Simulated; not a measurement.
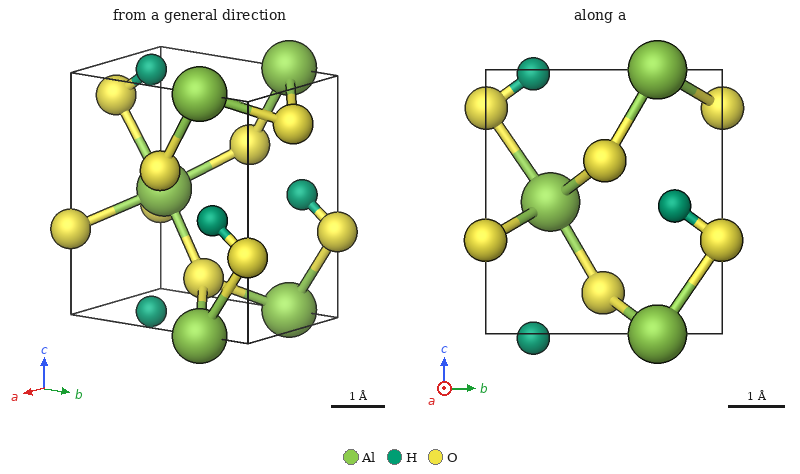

Ball-and-stick drawing of the structure, looking from a general direction and along the a axis. One conventional unit cell is outlined, and atoms on its boundary appear in each equivalent place.

Cell constants: a = 2.845 Å, b = 4.226 Å, c = 4.730 Å, α = 90.00°, β = 90.00°, γ = 90.00°.

Bonds shown: Al–O up to 2.42 Å, H–O up to 1.27 Å (cut-off distances).

The composition is AlHO2.

### Which space group does it belong to?

Pmn2_1 (No. 31), with Al on 2a, H on 2a, O on 2a and O on 2a.

### To which atoms is each Al bonded?

Each Al has six O in a distorted octahedral arrangement at about 1.9 to 2.0 Å.

### Describe the environment of the H atoms.

One O at about 1.0 Å.

### Describe the connectivity.

The bonds build a three-dimensional framework.

The structure was taken from a structure based on an entry of the Crystallography Open Database. The geometry is the end of a relaxation with the program, DFT PBE+D3(BJ), scalar-relativistic, plane waves, PAW.

Time and hardware: the PBE+D3(BJ) cell relaxation behind this (8 atoms in its input) needed 30 s (wall time) on 2 threads of Intel Xeon Platinum 8259CL (Skylake/Cascade Lake), with a peak memory of 0.47 GiB. The host was shared with other jobs. The program was a development build.
